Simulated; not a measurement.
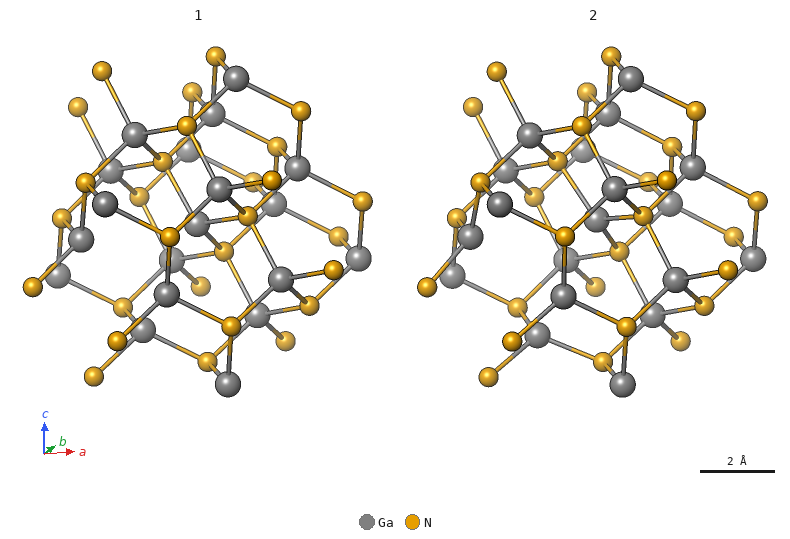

Two geometries of a defect cell of composition Ga24N23 (cell charge +2), drawn at one scale. One is the start of a relaxation, the other its converged end. Style: ball-and-stick. Shown: the atoms within 5.0 Å of the atom that moves most (axes of the cell of the calculation (origin shifted)), slightly off an axis.

The calculation used DFT PBE, scalar-relativistic, plane waves, PAW. (plane-wave cutoff 420 eV; k-point mesh 2 × 2 × 2; occupations gaussian; smearing width 0.01 eV; collinear spin; atoms relaxed in a fixed cell; force threshold 0.025 eV/Å; at most 45 steps)

**Which one is relaxed?**

Structure 2 is the relaxed one. Case: N vacancy (site b), charge +2, atoms relaxed at the host's cell. Over 4 geometry steps the energy falls by 0.417 eV per cell of the calculation. The largest force component goes from 0.96 to 0.0092 eV/Å. The largest move is that of a Ga atom, 0.19 Å along [1 1 1]. Largest moves by element: Ga 0.19 Å, N 0.02 Å. The cell stays as it was. Among the contacts that change: Ga–N 1.954 → 1.916 Å, Ga–N 1.995 → 2.004 Å, Ga–N 1.958 → 1.949 Å. Bond angles that change, for instance: Ga–N–Ga 107.6° → 102.1°, Ga–N–Ga 109.2° → 104.0°, N–Ga–N 110.5° → 114.8°. Cost: 3.3 min on 4 threads of Oxide Virtual Turin-like Processor (Zen 5) (shared host), peak memory 3.1 GiB.

Limits of the set-up: the k-point mesh may be coarse for a cell with partly filled bands; the periodic images lie only 8.3 Å apart, so the values are limited by the cell's size; the cell is charged, on a uniform background, and energies carry no finite-size correction.
